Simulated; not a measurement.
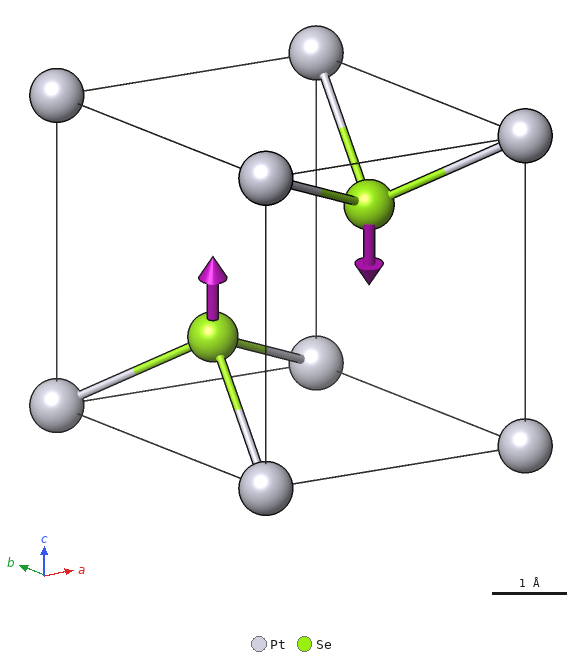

Phonons of solid PtSe2 at 0.98 times its rest volume, at the zone centre. The optical levels lie at 159 (×2), 204, 216 (×3) cm⁻¹. One mode is drawn. Displacements are drawn as purple arrows; their common scale and sign are arbitrary. Style: ball-and-stick. Shown: the cell of the calculation, from a free direction.

Method: DFT PBEsol, scalar-relativistic, plane waves, PAW. Settings: plane-wave cutoff 420 eV; k-point mesh 12 × 12 × 8; occupations fermi dirac; smearing width 0.15 eV; no spin polarisation.

The frequencies depend somewhat on the k-mesh and the smearing.

Question: To which level does it belong?

Answer: The level at 204 cm⁻¹. This is the A₁g mode, optical level 2 of 3, counted from below, Raman-active by symmetry. The Pt atoms stay at rest; all motion is along c; atoms of one kind move against one another, with no net shift of their sublattice.

Cost: the PBEsol phonon run behind this needed 2.6 min of wall time on one thread of Intel Xeon Platinum 8488C (Sapphire Rapids), with a peak memory of 1.9 GiB. The host was shared with other jobs. The program was a development build.
